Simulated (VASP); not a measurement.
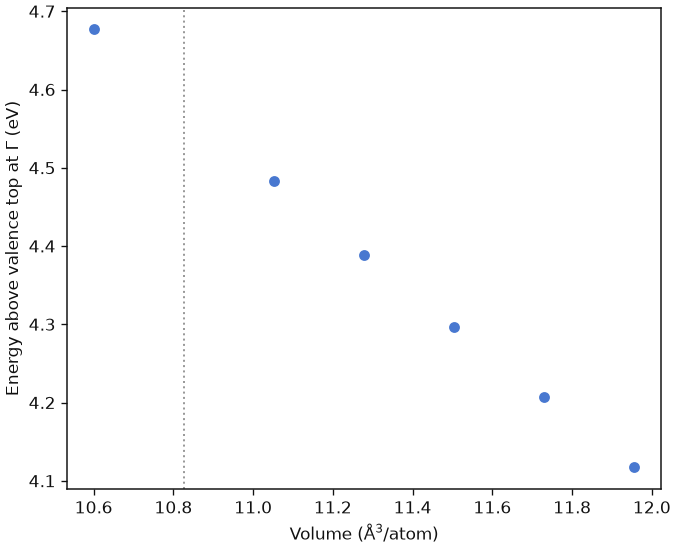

Lowest conduction level at Γ, counted from the valence-band top at Γ. One run is left out (dotted line).

System: ZrO$_{2}$, space group Pca2_1 (No. 29), 12 atoms in the cell. The cell is scaled at fixed shape and fractional positions. At 11.28 Å³/atom, a = 5.26 Å, b = 5.07 Å, c = 5.08 Å, α = 90.00°, β = 90.00°, γ = 90.00°. Method: PBE, VASP PAW PBE potentials, release 64 (Zr_sv, O), no spin polarisation, no spin-orbit coupling, 5×5×5 k mesh, 520 eV cutoff, Fermi-Dirac smearing of 0.05 eV (VASP 6.6.1).

```csv
volume,Γ (eV),pressure (GPa)
10.60 Å³/atom,4.68,24.6
11.05 Å³/atom,4.48,11.9
11.28 Å³/atom,4.39,6.5
11.50 Å³/atom,4.30,1.6
11.73 Å³/atom,4.21,−2.8
11.96 Å³/atom,4.12,−6.8
```

### Estimate the values at 10.83 Å³/atom.

A fit through the other points against the logarithm of the volume gives 4.58 eV at Γ (a straight line). The run itself gives 4.58 eV, within 0.01 eV of the estimate.

### What is the deformation potential dE/d ln V?

A straight line against ln V has a slope of −4.7 eV at Γ.

The smallest gap over all k points computed is 4.11, 4.03, 3.96, 3.88, 3.81, 3.73 and 3.66 eV in turn; it lies up to 0.57 eV under the lowest value plotted. LDA, GGA and most meta-GGA functionals understate gaps. The usual form of ZrO2 is monoclinic. A mesh with an odd division misses points of the zone boundary, where a smaller gap can lie.

Wall time of the runs with 12 atoms in the input: PBE equation of state (6 runs), 1.8 to 2 min each; PBE single point, 1.9 min. They ran on one MPI rank of Intel Xeon 6975P-C (Granite Rapids). Launch command: `mpirun -np 1 vasp_std > vasp.out`. This isn't a like-for-like benchmark. The hosts were shared with other jobs, which can slow a run.
